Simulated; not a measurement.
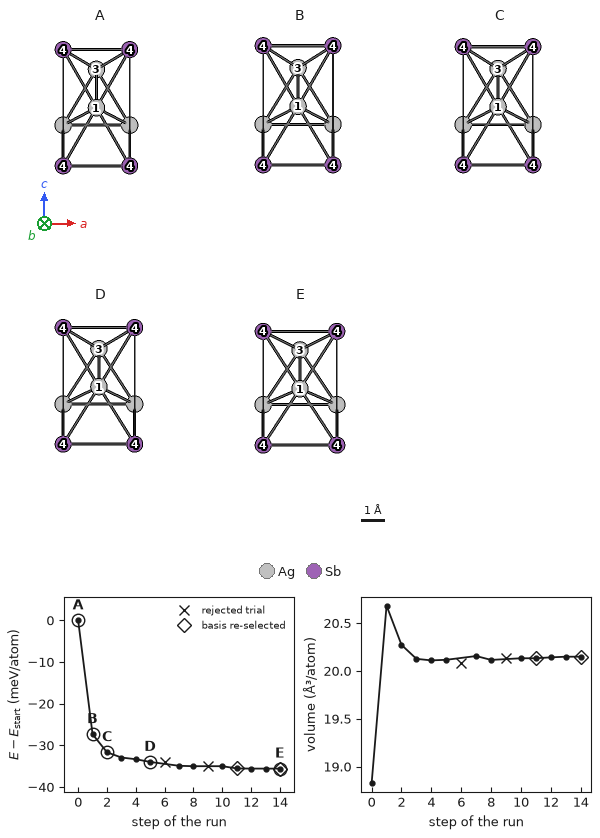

Frames of a relaxation of crystalline Ag$_{3}$Sb (set up in Pmm2), marked on the history of the run. The picture is a ball-and-stick view of the cell of the calculation, seen along the b axis.

Method: DFT PBE, scalar-relativistic, plane waves, PAW.

Input file:
```yaml
crystal:
  lattice:
    - [2.99, 0.0, 0.0]
    - [0.0, 4.82, 0.0]
    - [0.0, 0.0, 5.225]
  atoms:
    - { symbol: Ag, position: [0.5, 0.0, 0.5] }
    - { symbol: Ag, position: [0.0, 0.5, 0.35] }
    - { symbol: Ag, position: [0.5, 0.5, 0.83] }
    - { symbol: Sb, position: [0.0, 0.0, 0.0] }
basis:
  ecutwfc: 420
kpoints:
  mp_grid: { grid: [14, 10, 8] }
hamiltonian:
  xc: pbe
scf:
  occupations: { method: gaussian, width: 0.1 }
output:
  forces: true
  stress: true
  eigenvalues: true
  write_density: true
  write_potential: true
  elf: true
  volumetric_format: npy
relax:
  adjacent_minimum: "off"
  f_tol: 0.005
  max_steps: 80
  cell: { stress_tol: 0.05 }
```

Command:
```bash
dft run input.yaml --threads 2 --pin off --max-ram 5120MiB --backend cpu --events-out ev --progress --plain --runs-dir out
```

**What happens along the run?**

After 10 accepted moves (14 points after the start) the energy has fallen by 35.6 meV per atom. Largest force component: 0.25 eV/Å at the start, 0.00095 eV/Å at the end. The pressure goes from 6.27 to −0.01 GPa. The line search rejected the trial steps at points 6, 9 of the run, counted from 0. The SCF was repeated twice at an unchanged geometry on a basis and grid sized afresh for the cell, which shifted the energy by 0.5 meV per atom at most. The atom that moves furthest relative to the cell is Ag1 (0.031 Å along −c). By element the largest moves are Ag 0.031 Å, Sb 0.011 Å. Cell: a 2.990 → 3.310 Å (+10.7 %), b 4.820 → 4.765 Å (−1.1 %), c 5.225 → 5.110 Å (−2.2 %). Volume +7.0 %. Among the contacts that change: Ag1–Ag1 2.990 → 3.310 Å, Sb4–Sb4 2.990 → 3.310 Å, Ag1–Sb4 3.010 → 3.061 Å, Ag3–Sb4 2.972 → 3.019 Å. The space group stays Pmm2 (No. 25). Cost: 11 min on 2 threads of Arm Neoverse V1, with other jobs on the host, peak memory 0.82 GiB. Energy changes below include the shifts from bases selected anew. From step 0 to 1: Sb4 moves most (0.05 Å), volume +9.9 %, energy −27.3 meV per atom. From step 1 to 2: volume −2.0 %, energy −4.3 meV per atom. From step 2 to 5: volume −0.8 %, energy −2.3 meV per atom. From step 5 to 14: Ag3 moves most (0.05 Å), volume +0.2 %, energy −1.6 meV per atom.
